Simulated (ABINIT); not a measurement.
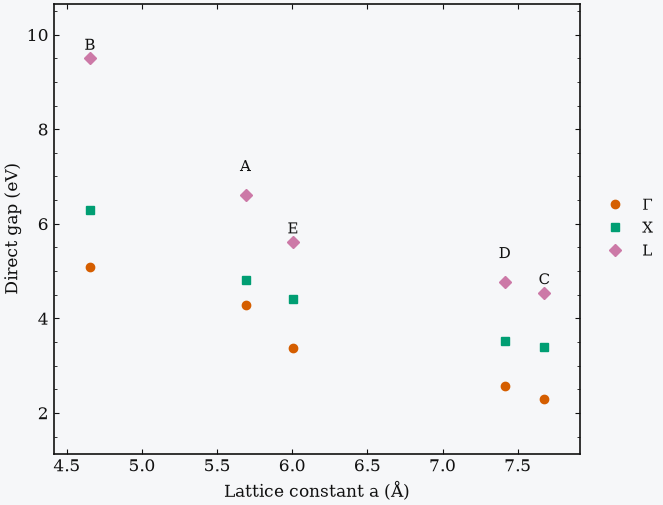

Direct gap at each named k point, for five antifluorite-type crystals against the lattice constant, each in its database cell. All by ABINIT with PBE, without spin-orbit coupling, no moments; potentials: JTH PAW PBE v2.0.

Which letter is which compound? They are Li2S, K2Se, Li2O, K2S and Li2Se.

A is Li2S; B is Li2O; C is K2Se; D is K2S; E is Li2Se.

Does the value at Γ follow the lattice constant?

Closely: it falls by about 0.9 eV per Å (correlation −0.98). More than one element changes from compound to compound, so size isn't the only cause. The lowest value is 2.29 eV (K2Se) and the highest 5.08 eV (Li2O).

| compound | a (Å) | k mesh | Γ (eV) | X (eV) | L (eV) | smallest gap found (eV) |
| --- | --- | --- | --- | --- | --- | --- |
| Li2O | 4.654 | 10×10×10 | 5.08 | 6.28 | 9.50 | 4.93 |
| Li2S | 5.689 | 8×8×8 | 4.28 | 4.81 | 6.62 | 3.38 |
| Li2Se | 6.005 | 8×8×8 | 3.38 | 4.41 | 5.62 | 2.97 |
| K2S | 7.414 | 6×6×6 | 2.56 | 3.51 | 4.77 | 2.37 |
| K2Se | 7.676 | 6×6×6 | 2.29 | 3.38 | 4.55 | 2.16 |

LDA, GGA and most meta-GGA functionals understate gaps. Li2Se and K2Se: spin-orbit coupling is left out, which matters for Se. Li2O: the cell comes from a database of computed structures, and whether it is the stable form of this composition wasn't checked. K2S: the cell is a database's computed one. The cells aren't all at rest for this functional, so they lie at different pressures. In Li2O, Li2S, Li2Se, K2S and K2Se the smallest gap is indirect or lies off these points.

Cost: 5 timed runs behind this (PBE single point; inputs of 3 atoms) needed 12 to 31 s of wall time each (median 18 s), on one thread of Arm Neoverse V1 or Arm Neoverse V2. Launch command: `abinit run.abi > log 2>&1`. The hosts were shared, so the times are rough.
